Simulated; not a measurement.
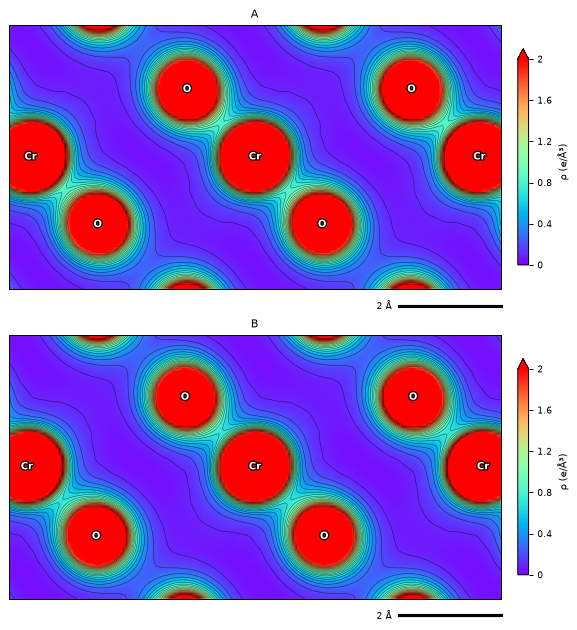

CrO₂. The valence pseudo-density of two cells that differ in size and shape, on the (001) plane of each (indices in the axes of the calculation cell), at one length scale and on one colour scale; one has 9.5 and the other 9.8 Å³ an atom.

Space group P4₂/mnm; spin-polarised.

The calculation used DFT PBEsol, scalar-relativistic, plane waves, PAW.

Core electrons are frozen (PAW), and the valence fields are smoothed inside the atomic spheres.

**Which panel shows the smaller cell, and what does the compression change?**

Panel A is the smaller cell, by 3 % in volume. From the larger cell to the smaller, one Cr–O contact goes from 1.94 to 1.88 Å, and the density at its midpoint from 0.7 to 0.81 e/Å³; the pressure goes from −13 to −6 GPa.

Time and hardware: of two timed runs behind this (inputs of 6 atoms), the shorter took 20 s of wall time and the longer 62 s, on 2 threads of Arm Neoverse V1. The hosts were shared, and the program was a development build.
